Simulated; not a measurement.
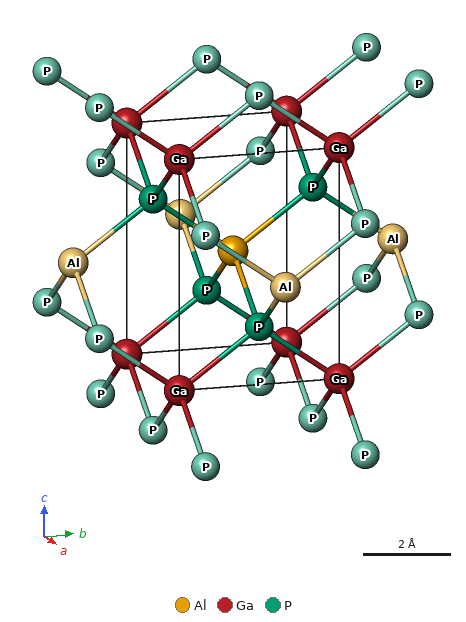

**Figure 1.** The input geometry (ball-and-stick view of the cell of the calculation, seen slightly off an axis; neighbours outside the cell are drawn fainter). An atom can appear more than once, as a periodic image.

**Geometry relaxation, with input and output: AlGaP$_{2}$**

- system: AlGaP$_{2}$ (P-4m2, 4 atoms in the cell)
- method: DFT PBE, scalar-relativistic, plane waves, PAW, no spin polarisation

The structure derives from a Materials Project entry.

**What the program printed**
```
Engine: dft, aarch64-unknown-linux-gnu
Pseudopotentials: kind: paw
Pseudopotential: Al, paw, valence charge 3, recommended cutoff 420 eV (normal), Al.paw
Pseudopotential: Ga, paw, valence charge 13, recommended cutoff 420 eV (normal), Ga.paw
Pseudopotential: P, paw, valence charge 5, recommended cutoff 420 eV (normal), P.paw
Functional definition: PBE
  parameter kappa = 0.804
  parameter beta = 0.06672455060314922
  exchange = pbe_x(kappa = kappa, mu = beta*pi^2/3)
  correlation = pbe_c(beta = beta)
Crystal: 4 atoms, lattice volume = 81.518 Å³
Basis set: ecut = 420 eV, 1611 PW (Γ), exchange–correlation on 54×54×80 points (8 copies of the dense FFT grid, shifted against one another)
Bands: 17, of which v1, the nominal top of the filled ones, is band 13 counted from 1 (12 counted from 0)
Symmetry: 8 space group operations
Space group: P-4m2 (ITA 115), of the structure as read, at distance tolerance 4.3e-5 Å
k-points: 60 of 384 (time reversal used)
Non-local potential: Al, projectors of the file, l = 0: 2, l = 1: 2, l = 2: 1
Non-local potential: Ga, projectors of the file, l = 0: 2, l = 1: 2, l = 2: 3, l = 3: 1
Non-local potential: P, projectors of the file, l = 0: 2, l = 1: 2, l = 2: 2
PAW form: soft (Blöchl's): semilocal exchange-correlation on the pseudo side does not see the compensation charge
PAW one-centre angular grid: Al, 110 points (default); XC on 64 Gauss nodes
PAW one-centre angular grid: Ga, 590 points (default); XC on 64 Gauss nodes
PAW one-centre angular grid: P, 110 points (default); XC on 64 Gauss nodes
Initial density: superposition of atomic densities (neutral atoms: chi_scale 0, normalization atom), corrected by the library's trained network
Initial wavefunctions: pseudopotential atomic-orbital guess
Functional: x = pbe(κ = 0.804, μ = 0.2195149727645171), c = pbe(β = 0.06672455060314922)
SCF iter   1: F=—  HF=-5833.980691 eV  |F-HF|=—  |Δ(HF+E_count)|=         —  Δρ=1.42e-3  dr2=2.80e-3  ethr=1.77e-3  ⟨swp⟩=7.5  Hψ=6563  notcnv=0
preconditioner: auto → none  [insulator: Δε(μ)=1.613 eV  Ē_g=12.248 eV  σ=0.020 eV  W_gap=1.00  n_scr=14 (ndim 8)  ℏωp=21.0 eV  f_vac=0.000  D(μ)=0.00/eV (n_scr^D=0)  ε∞_Penn≈3.9]
SCF iter   2: F=—  HF=-5833.978101 eV  |F-HF|=—  |Δ(HF+E_count)|=   2.59e-3  Δρ=8.00e-4  dr2=3.96e-4  ethr=1.08e-5  ⟨swp⟩=2.9  Hψ=2669  notcnv=0
SCF iter   3: F=—  HF=-5833.978033 eV  |F-HF|=—  |Δ(HF+E_count)|=   6.80e-5  Δρ=2.54e-4  dr2=4.21e-5  ethr=1.52e-6  ⟨swp⟩=2.0  Hψ=1809  notcnv=0
SCF iter   4: F=—  HF=-5833.978017 eV  |F-HF|=—  |Δ(HF+E_count)|=   1.63e-5  Δρ=1.06e-4  dr2=8.38e-6  ethr=1.62e-7  ⟨swp⟩=2.1  Hψ=1695  notcnv=0
SCF iter   5: F=—  HF=-5833.978024 eV  |F-HF|=—  |Δ(HF+E_count)|=   7.40e-6  Δρ=2.91e-5  dr2=1.11e-6  ethr=3.22e-8  ⟨swp⟩=3.0  Hψ=1958  notcnv=0
SCF iter   6: F=—  HF=-5833.978025 eV  |F-HF|=—  |Δ(HF+E_count)|=   8.26e-8  Δρ=1.37e-5  dr2=1.06e-7  ethr=4.28e-9  ⟨swp⟩=2.0  Hψ=1732  notcnv=0
SCF iter   7: F=-5833.978025 eV  HF=-5833.978025 eV  |F-HF|=7.36e-9  |Δ(HF+E_count)|=   1.21e-7  Δρ=3.51e-6  dr2=7.46e-9  ethr=3.85e-10  ⟨swp⟩=6.2  Hψ=4979  notcnv=0
SCF 1 converged in 7 iterations: F = -5833.978025 eV  dr2 = 7.46e-9
  greatest PAW one-centre occupation: 0.994 electrons in one spin orbital (limit 2), on the Ga atom at site 1 (counted from 0), in its partial waves of l = 2
relax step   1: F+E_penalty+E_count = -5833.97802467 eV  Δ(F+E_penalty+E_count) = +0.000e0 eV  max|allowed force component| = 5.145e-2 eV/Å  Δτ_max = 0.0000 Å  P = +2.061 GPa  Ω = 81.518 Å³  (7 SCF iters, dr2 threshold 1.00e-7 eV, accepted)
Crystal: 4 atoms, lattice volume = 82.997 Å³
Basis set: ecut = 420 eV, 1659 PW (Γ), exchange–correlation on 54×54×80 points (8 copies of the dense FFT grid, shifted against one another)
Initial density: handed on by an earlier stage of this run
Initial wavefunctions: those handed on with the density
iter 1 solved again at ethr=4.42e-6 eV; its pass at ethr=3.10e-3 eV (dr2=1.15e-3 eV) is discarded
SCF iter   1: F=—  HF=-5833.990074 eV  |F-HF|=—  |Δ(HF+E_count)|=         —  Δρ=9.55e-4  dr2=1.20e-3  ethr=4.42e-6  ⟨swp⟩=2.0  Hψ=6875  notcnv=0
preconditioner: auto → none  [insulator: Δε(μ)=1.652 eV  Ē_g=12.188 eV  σ=0.020 eV  W_gap=1.00  n_scr=14 (ndim 8)  ℏωp=20.8 eV  f_vac=0.000  D(μ)=0.00/eV (n_scr^D=0)  ε∞_Penn≈3.9]
SCF iter   2: F=—  HF=-5833.989795 eV  |F-HF|=—  |Δ(HF+E_count)|=   2.79e-4  Δρ=3.69e-4  dr2=1.39e-4  ethr=4.42e-6  ⟨swp⟩=2.0  Hψ=1471  notcnv=0
SCF iter   3: F=—  HF=-5833.989748 eV  |F-HF|=—  |Δ(HF+E_count)|=   4.78e-5  Δρ=1.66e-4  dr2=4.38e-5  ethr=5.37e-7  ⟨swp⟩=2.0  Hψ=1733  notcnv=0
SCF iter   4: F=—  HF=-5833.989742 eV  |F-HF|=—  |Δ(HF+E_count)|=   6.00e-6  Δρ=5.38e-5  dr2=5.93e-6  ethr=1.68e-7  ⟨swp⟩=2.0  Hψ=1795  notcnv=0
SCF iter   5: F=-5833.989741 eV  HF=-5833.989741 eV  |F-HF|=1.78e-7  |Δ(HF+E_count)|=   3.92e-7  Δρ=1.78e-5  dr2=1.81e-7  ethr=1.54e-9  ⟨swp⟩=5.0  Hψ=5647  notcnv=0
SCF 2 converged in 5 iterations: F = -5833.989741 eV  dr2 = 1.81e-7
relax step   2: F+E_penalty+E_count = -5833.98974145 eV  Δ(F+E_penalty+E_count) = -1.172e-2 eV  max|allowed force component| = 1.227e-2 eV/Å  Δτ_max = 0.0032 Å  P = +0.526 GPa  Ω = 82.997 Å³  energy of the carried Pulay correction = -3.259e-4 eV  (5 SCF iters, dr2 threshold 4.00e-7 eV, accepted)
Crystal: 4 atoms, lattice volume = 83.517 Å³
iter 1 solved again at ethr=5.53e-7 eV; its pass at ethr=3.10e-3 eV (dr2=1.44e-4 eV) is discarded
SCF iter   1: F=—  HF=-5833.990603 eV  |F-HF|=—  |Δ(HF+E_count)|=         —  Δρ=3.27e-4  dr2=1.43e-4  ethr=5.53e-7  ⟨swp⟩=2.9  Hψ=6724  notcnv=0
preconditioner: auto → none  [insulator: Δε(μ)=1.664 eV  Ē_g=12.164 eV  σ=0.020 eV  W_gap=1.00  n_scr=14 (ndim 8)  ℏωp=20.7 eV  f_vac=0.000  D(μ)=0.00/eV (n_scr^D=0)  ε∞_Penn≈3.9]
SCF iter   2: F=—  HF=-5833.990527 eV  |F-HF|=—  |Δ(HF+E_count)|=   7.56e-5  Δρ=1.30e-4  dr2=1.72e-5  ethr=5.48e-7  ⟨swp⟩=2.0  Hψ=1424  notcnv=0
SCF iter   3: F=—  HF=-5833.990528 eV  |F-HF|=—  |Δ(HF+E_count)|=   1.43e-6  Δρ=5.69e-5  dr2=5.48e-6  ethr=6.62e-8  ⟨swp⟩=3.0  Hψ=1815  notcnv=0
SCF iter   4: F=—  HF=-5833.990528 eV  |F-HF|=—  |Δ(HF+E_count)|=   5.64e-7  Δρ=1.93e-5  dr2=7.72e-7  ethr=2.11e-8  ⟨swp⟩=2.0  Hψ=1791  notcnv=0
SCF iter   5: F=-5833.990528 eV  HF=-5833.990528 eV  |F-HF|=2.62e-8  |Δ(HF+E_count)|=   3.56e-8  Δρ=6.30e-6  dr2=2.31e-8  ethr=1.54e-9  ⟨swp⟩=6.5  Hψ=4935  notcnv=0
SCF 3 converged in 5 iterations: F = -5833.990528 eV  dr2 = 2.31e-8
relax step   3: F+E_penalty+E_count = -5833.99052783 eV  Δ(F+E_penalty+E_count) = -7.864e-4 eV  max|allowed force component| = 1.492e-3 eV/Å  Δτ_max = 0.0010 Å  P = +0.021 GPa  Ω = 83.517 Å³  energy of the carried Pulay correction = -4.390e-4 eV  (5 SCF iters, dr2 threshold 4.00e-7 eV, accepted)
Initial wavefunctions: pseudopotential atomic-orbital guess (no wavefunctions were taken with the density)
iter 1 solved again at ethr=3.80e-7 eV; its pass at ethr=3.10e-3 eV (dr2=9.89e-5 eV) is discarded
SCF iter   1: F=—  HF=-5833.990170 eV  |F-HF|=—  |Δ(HF+E_count)|=         —  Δρ=2.23e-4  dr2=9.74e-7  ethr=3.80e-7  ⟨swp⟩=3.3  Hψ=9254  notcnv=0
preconditioner: auto → none  [insulator: Δε(μ)=1.668 eV  Ē_g=12.164 eV  σ=0.020 eV  W_gap=1.00  n_scr=14 (ndim 8)  ℏωp=20.7 eV  f_vac=0.000  D(μ)=0.00/eV (n_scr^D=0)  ε∞_Penn≈3.9]
SCF iter   2: F=—  HF=-5833.990783 eV  |F-HF|=—  |Δ(HF+E_count)|=   6.12e-4  Δρ=1.13e-4  dr2=3.40e-7  ethr=3.74e-9  ⟨swp⟩=2.1  Hψ=1817  notcnv=0
SCF iter   3: F=—  HF=-5833.990986 eV  |F-HF|=—  |Δ(HF+E_count)|=   2.03e-4  Δρ=2.51e-5  dr2=7.48e-8  ethr=1.31e-9  ⟨swp⟩=2.0  Hψ=1832  notcnv=0
SCF iter   4: F=—  HF=-5833.990996 eV  |F-HF|=—  |Δ(HF+E_count)|=   9.80e-6  Δρ=2.49e-6  dr2=4.18e-9  ethr=2.88e-10  ⟨swp⟩=2.0  Hψ=1810  notcnv=0
SCF iter   5: F=—  HF=-5833.990996 eV  |F-HF|=—  |Δ(HF+E_count)|=   7.33e-8  Δρ=8.09e-7  dr2=1.04e-9  ethr=1.61e-11  ⟨swp⟩=3.3  Hψ=2104  notcnv=0
SCF iter   6: F=—  HF=-5833.990996 eV  |F-HF|=—  |Δ(HF+E_count)|=   4.17e-9  Δρ=3.59e-7  dr2=1.68e-10  ethr=4.00e-12  ⟨swp⟩=2.0  Hψ=1255  notcnv=0
SCF iter   7: F=-5833.990996 eV  HF=-5833.990996 eV  |F-HF|=3.09e-11  |Δ(HF+E_count)|=   1.07e-9  Δρ=1.08e-7  dr2=1.83e-11  ethr=1.00e-12  ⟨swp⟩=5.8  Hψ=4487  notcnv=0
SCF 4 converged in 7 iterations: F = -5833.990996 eV  dr2 = 1.83e-11
relax step   4: F+E_penalty+E_count = -5833.99099567 eV  Δ(F+E_penalty+E_count) = -4.678e-4 eV  max|allowed force component| = 1.464e-3 eV/Å  Δτ_max = 0.0000 Å  P = +0.027 GPa  Ω = 83.517 Å³  stress off target by 3.11e-2 GPa  SCF on the basis re-selected at this cell (its energy is not comparable with the rows above)  (7 SCF iters)
```

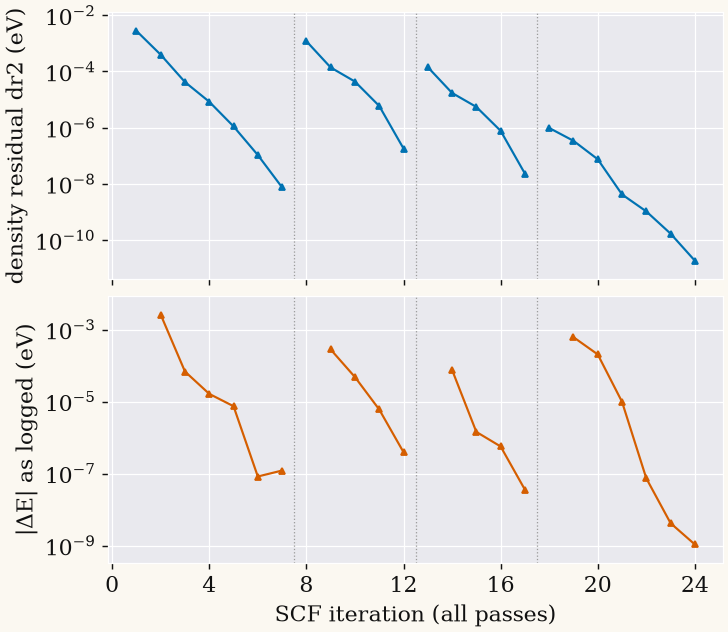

**Figure 2.** Convergence of the self-consistent field: density residual dr2 and size of the energy change against the SCF iteration. The dotted lines part the SCF passes of the relaxation: geometry steps, rejected trials and re-solves on a re-selected basis. The passes take 7, 5, 5 and 7 iterations.

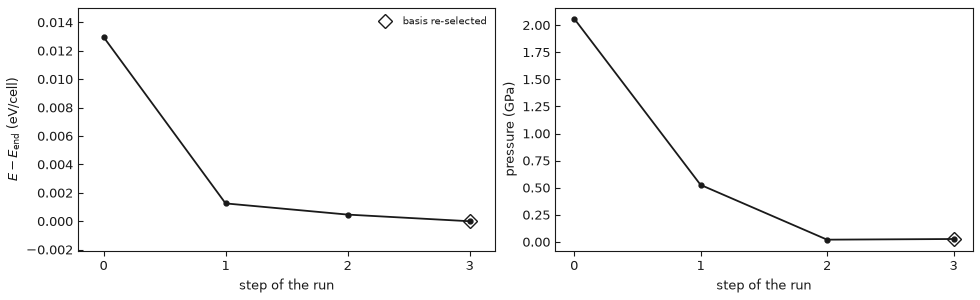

**Figure 3.** Progress of the relaxation, step by step (the first geometry is step 0 here and step 1 in the log).

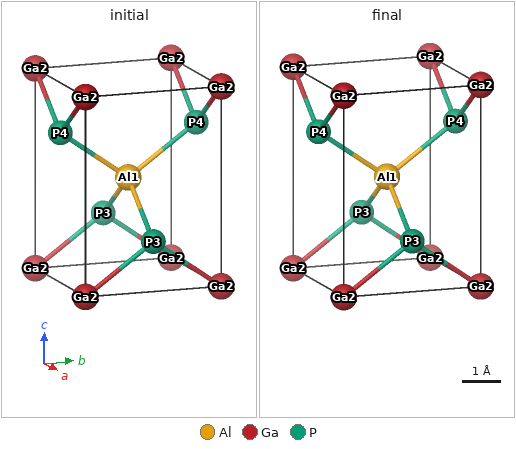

**Figure 4.** Before (left) and after (right) the relaxation, at one scale (ball-and-stick view of the cell of the calculation, seen slightly off an axis). The energy falls by 12.5 meV per cell of the calculation in 2 geometry steps. Largest force component: 0.051 eV/Å at the start, 0.0015 eV/Å at the end. The pressure goes from 2.06 to 0.03 GPa. The largest moves relative to the cell, 0.004 Å, are those of P3 and P4. Al and Ga stay in place. The volume changes by +2.5 %, with a = b 3.865 → 3.896 Å (+0.8 %), c 5.456 → 5.502 Å (+0.9 %). Among the contacts that change: Ga2–P3 2.367 → 2.388 Å, Al1–P3 2.364 → 2.381 Å. The space group stays P-4m2 (No. 115). A last SCF at the same geometry on a re-selected plane-wave basis shifts the energy by −0.5 meV per cell of the calculation. (Atoms are counted from 1 in the order of the input.)

```
basis re-selected at this cell: Δ(F+E_penalty+E_count) = -4.678e-4 eV, ΔP = +0.006 GPa vs the last step (what re-selecting the basis moved, of the pressure what is left beyond the Pulay correction that the steps carried, after the strain that the cell walked since its last selection, with what the two solves' SCF thresholds leave and, on support functions, any second-order correction that the steps lacked; it is no measure of the basis error at this ecutwfc). This SCF's stress stands 3.11e-2 GPa from its target on what of the cell is left free (relax.cell.stress_tol is 5.00e-2 GPa) and its largest allowed force component is 1.46e-3 eV/Å (relax.f_tol is 5.00e-3 eV/Å): within both
SCF converged after 7 iterations
Free energy (F): -5833.990996 eV
Harris-Foulkes:  -5833.990996 eV  (|F-HF|=3.09e-11)
Internal energy: -5833.990996 eV  (E = F + TS)
E sigma→0 (E₀):  -5833.990996 eV
Fermi energy:    6.576623 eV
--- Per-component energies (eV) ---
  E_band       = -68.123341
  E_kinetic    = 278.467288
  E_local      = -2599.292626  (includes V_loc(G=0)·N_el)
  E_nonlocal   = 503.442561
  E_hartree    = 1194.139341
  E_xc         = -231.499446
  E_vxc        = -208.014834  (∫ρ·V_xc dr)
  E_paw        = -3595.601511  (= ΣΔE_a)
  E_vpaw       = -431.004444  (= ΣTr[D̂ρ^β])
  E_aug_tail   = -0.000099  (compensation charges beyond the density's cutoff)
  E_ewald      = -1383.646504
  E_smearing   = -0.000000  (= −TS)
  E_closure    = 0.000000  (closes the sum)
  Σ components = -5833.990996   (vs F -5833.990996, Δ=0.00e0)
--- Forces (eV/Å), atoms counted from 1 ---
  atom   1  Al     0.00000000     0.00000000     0.00000000
  atom   2  Ga     0.00000000     0.00000000     0.00000000
  atom   3  P     -0.00000000     0.00000000     0.00146360
  atom   4  P     -0.00000000     0.00000000    -0.00146360
  max |Σ_I F_I| component: 7.63e-17 eV/Å
--- Stress (GPa, compression-positive) ---
        0.024611       0.000000       0.000000
        0.000000       0.024611       0.000000
        0.000000       0.000000       0.031097
  P = ⅓ Tr σ = 0.0268 GPa (0.268 kbar)
--- Band table (eV; the first three rows and the last of 60) ---
  k-point 0: bands = ["-8.5923", "-8.5125", "-8.5125", "-8.4680", "-8.4413", "-6.0701", "-3.5220", "-0.1615", "3.4285", "3.4285", "5.6973", "5.7425", "5.7425", "7.4809", "7.5521", "8.4407", "9.9532"]
  k-point 1: bands = ["-8.5934", "-8.5126", "-8.5126", "-8.4676", "-8.4413", "-5.9648", "-3.8369", "0.2685", "3.5305", "3.5305", "5.0184", "5.4811", "5.4811", "7.4306", "8.0754", "8.9493", "9.6535"]
  k-point 2: bands = ["-8.5954", "-8.5129", "-8.5129", "-8.4669", "-8.4413", "-5.6605", "-4.4684", "1.2331", "3.8261", "3.8267", "3.8267", "4.9179", "4.9179", "7.7050", "8.7648", "8.9689", "9.8518"]
  k-point 59: bands = ["-8.5680", "-8.5680", "-8.4824", "-8.4687", "-8.4448", "-3.4626", "-3.4626", "-0.4223", "0.6489", "2.3966", "2.5986", "2.7501", "2.7501", "10.2344", "10.2344", "10.7129", "11.3431"]
--- Relaxed structure (3 steps of the walk, 3 accepted, 1 SCFs on fresh bases) ---
  F+E_penalty+E_count = -5833.99099567 eV   max|allowed force component| = 1.464e-3 eV/Å   (the final SCF, on the basis selected at the relaxed cell)
  cell:  # Å, volume = 83.5171 Å³
    - [3.896075145656211, 0.0, 2.0603561098424282e-33]
    - [0.0, 3.896075145656211, 0.0]
    - [2.907907685631986e-33, 0.0, 5.501999939915593]
  atoms:
    - { symbol: Al, position: [0.5, 0.5, 0.5] }
    - { symbol: Ga, position: [4.4958072488527295e-34, 0.0, 0.0] }
    - { symbol: P, position: [-4.472452406001546e-34, 0.5, 0.25115655352096544] }
    - { symbol: P, position: [0.5, 0.0, 0.7488434464790344] }
```

**Trajectory as extended XYZ (Å, eV, eV/Å), 4 frames, from step=1 to step=4**
```
4
Lattice="3.8655 0.0000 0.0000 0.0000 3.8655 0.0000 0.0000 0.0000 5.4556" Properties=species:S:1:pos:R:3:forces:R:3 step=1 energy=-5833.97803 pressure_GPa=2.06
Al    1.9327    1.9327    2.7278    0.0000   0.0000   0.0000
Ga    0.0000    0.0000    0.0000    0.0000   0.0000   0.0000
P     0.0000    1.9327    1.3660    0.0000   0.0000   0.0514
P     1.9327    0.0000    4.0896    0.0000   0.0000  -0.0514
4
Lattice="3.8874 0.0000 0.0000 0.0000 3.8874 0.0000 0.0000 0.0000 5.4922" Properties=species:S:1:pos:R:3:forces:R:3 step=2 energy=-5833.98974 pressure_GPa=0.53
Al    1.9437    1.9437    2.7461    0.0000   0.0000   0.0000
Ga    0.0000    0.0000    0.0000    0.0000   0.0000   0.0000
P     0.0000    1.9437    1.3784    0.0000   0.0000   0.0123
P     1.9437    0.0000    4.1138    0.0000   0.0000  -0.0123
4
Lattice="3.8961 0.0000 0.0000 0.0000 3.8961 0.0000 0.0000 0.0000 5.5020" Properties=species:S:1:pos:R:3:forces:R:3 step=3 energy=-5833.99053 pressure_GPa=0.02
Al    1.9480    1.9480    2.7510    0.0000   0.0000   0.0000
Ga    0.0000    0.0000    0.0000    0.0000   0.0000   0.0000
P     0.0000    1.9480    1.3819    0.0000   0.0000   0.0015
P     1.9480    0.0000    4.1201    0.0000   0.0000  -0.0015
4
Lattice="3.8961 0.0000 0.0000 0.0000 3.8961 0.0000 0.0000 0.0000 5.5020" Properties=species:S:1:pos:R:3:forces:R:3 step=4 energy=-5833.99100 pressure_GPa=0.03
Al    1.9480    1.9480    2.7510    0.0000   0.0000   0.0000
Ga    0.0000    0.0000    0.0000    0.0000   0.0000   0.0000
P     0.0000    1.9480    1.3819    0.0000   0.0000   0.0015
P     1.9480    0.0000    4.1201    0.0000   0.0000  -0.0015
```

This output came from the following input.

**The input**
```yaml
crystal:
  lattice:
    - [3.86549234, 0.0, 0.0]
    - [0.0, 3.86549234, 0.0]
    - [0.0, 0.0, 5.45560781]
  atoms:
    - { symbol: Al, position: [0.5, 0.5, 0.5] }
    - { symbol: Ga, position: [0.0, 0.0, 0.0] }
    - { symbol: P, position: [0.0, 0.5, 0.2503912] }
    - { symbol: P, position: [0.5, 0.0, 0.7496088] }
basis:
  ecutwfc: 420
kpoints:
  mp_grid: { grid: [8, 8, 6] }
hamiltonian:
  xc: pbe
scf:
  occupations: { method: gaussian, width: 0.02 }
output:
  forces: true
  stress: true
  eigenvalues: true
relax:
  adjacent_minimum: "off"
  f_tol: 0.005
  max_steps: 80
  cell: { stress_tol: 0.05 }
```

Launch command:
```bash
dft run input.yaml --threads 4 --pin off --max-ram 10240MiB --backend cpu --events-out ev --progress --plain --runs-dir out
```

**Summary**

```tsv
quantity	value
outcome	converged
space group (tolerance 0.01 Å)	P-4m2 (115)
electrons treated	26
free energy	−5833.9910 eV
Fermi energy	6.577 eV
gap on the k-point mesh	1.67 eV
pressure	0.03 GPa
final volume	83.52 Å³
largest force (length of the vector) at the end	0.001 eV/Å
final cell	a = 3.896 Å, b = 3.896 Å, c = 5.502 Å, α = 90.00°, β = 90.00°, γ = 90.00°
hardware	4 threads of Arm Neoverse V1, 24 GiB of memory available, shared host
wall time	13 s (CPU time 49 s)
peak memory	0.48 GiB
```
